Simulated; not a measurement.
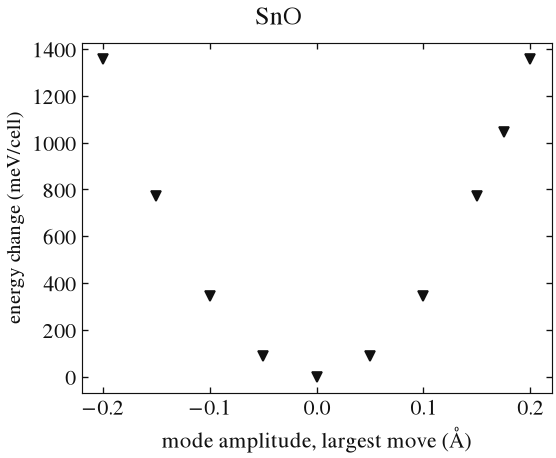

The figure shows the energy change against mode amplitude for SnO, space group Cmce (No. 64).

Structure:
```xyz
8
Lattice="2.6905 -2.6905 0.0000 2.6905 2.6905 0.0000 0.0000 0.0000 9.4948" Properties=species:S:1:pos:R:3 pbc="T T T"
Sn    2.6905   -2.6861    9.4935
Sn    2.6905    2.6861    4.7461
Sn    2.6905   -0.0044    2.4415
Sn    2.6905    0.0044    7.1889
O     1.3452    1.3410    3.5938
O     4.0357   -1.3410    8.3412
O     4.0357    1.3410    3.5938
O     1.3452   -1.3410    8.3412
```

Displacement pattern for amplitude 1 (x, y, z for each atom, in the order of the cell):
| atom | x | y | z |
| --- | --- | --- | --- |
| Sn1 | 0.00 | 0.00 | 1.00 |
| Sn2 | 0.00 | 0.00 | −1.00 |
| Sn3 | 0.00 | 0.00 | 1.00 |
| Sn4 | 0.00 | 0.00 | −1.00 |
| O5 | 0.00 | 0.00 | 0.00 |
| O6 | 0.00 | 0.00 | 0.00 |
| O7 | 0.00 | 0.00 | 0.00 |
| O8 | 0.00 | 0.00 | 0.00 |

Calculation: a normal mode of the cell frozen into a crystal at growing amplitude, by plane-wave density functional theory with PAW datasets, free energies less that of the undisturbed cell, pressure positive in compression; scalar-relativistic. Level: PBEsol, no spin polarisation.

```tsv
setting	value
wave cutoff	420 eV
k mesh	10×10×4
occupations	Gaussian
smearing width	0.15 eV
k shift	(0, 0, 0) (mesh steps)
start	relaxed
```

The points at mode amplitude −0.15, −0.05, 0.1 and 0.2 follow from computed ones by symmetry.

From this curve and the settings, what does the calculation give for the force along the mode and pressure at the same points?

The force along the mode falls from 13.3 eV/Å at mode amplitude −0.200 Å to −13.3 eV/Å at 0.200 Å, and changes sign near 0.000 Å. The pressure goes from 2.170 GPa at mode amplitude −0.200 Å to 2.170 GPa at 0.200 Å, not monotonically, with a low of 0.011 GPa at 0.000 Å.

```json
{"mode amplitude, largest move (Å)": "-0.200", "force along the mode (eV/Å)": "13.3", "pressure (GPa)": "2.170"}
{"mode amplitude, largest move (Å)": "-0.150", "force along the mode (eV/Å)": "10.2", "pressure (GPa)": "1.236"}
{"mode amplitude, largest move (Å)": "-0.100", "force along the mode (eV/Å)": "6.9", "pressure (GPa)": "0.560"}
{"mode amplitude, largest move (Å)": "-0.050", "force along the mode (eV/Å)": "3.5", "pressure (GPa)": "0.149"}
{"mode amplitude, largest move (Å)": "0.000", "force along the mode (eV/Å)": "0.0", "pressure (GPa)": "0.011"}
{"mode amplitude, largest move (Å)": "0.050", "force along the mode (eV/Å)": "-3.5", "pressure (GPa)": "0.149"}
{"mode amplitude, largest move (Å)": "0.100", "force along the mode (eV/Å)": "-6.9", "pressure (GPa)": "0.560"}
{"mode amplitude, largest move (Å)": "0.150", "force along the mode (eV/Å)": "-10.2", "pressure (GPa)": "1.236"}
{"mode amplitude, largest move (Å)": "0.175", "force along the mode (eV/Å)": "-11.7", "pressure (GPa)": "1.671"}
{"mode amplitude, largest move (Å)": "0.200", "force along the mode (eV/Å)": "-13.3", "pressure (GPa)": "2.170"}
```

Run times: 6 of the runs behind this (PBEsol single point; inputs of 8 atoms) took 42 to 58 s of wall time each (median 45 s), on 2 threads of Intel Xeon at 2.5 GHz (Skylake/Cascade Lake). Launch command: `dft run input.yaml --threads 2 --pin off --max-ram 5120MiB --backend cpu --events-out ev --progress --plain --runs-dir out`. The hosts were shared, and the program was a development build.
